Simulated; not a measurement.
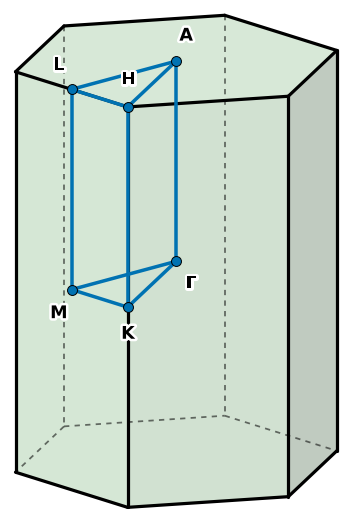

The figure shows the first Brillouin zone with its special points and a band path. Crystal: Bi, coordinates from a relaxation with DFT, LDA (PW92), plane waves (420 eV) with PAW, scalar-relativistic; the starting structure was generated, so it need not be a known form of this composition. Geometry calculated from the standardised cell; symmetry tolerance 0.002 Å.

Labels and path follow the convention of Hinuma et al. (2017), as computed by seekpath.

Name the Bravais lattice of the crystal.

A primitive hexagonal lattice (hP; extended symbol hP2). The zone is a hexagonal prism in its combinatorial type: 8 faces (6 with 4 edges, 2 with 6 edges), 18 edges, 12 vertices.

In which order does the conventional band path visit the special points?

Γ–M–K–Γ–A–L–H–A | L–M | H–K

The run behind this (3 atoms in its input) needed 10 s of wall time on 2 threads of Intel Xeon Platinum 8488C (Sapphire Rapids). The host was shared with other jobs. The program was a development build.
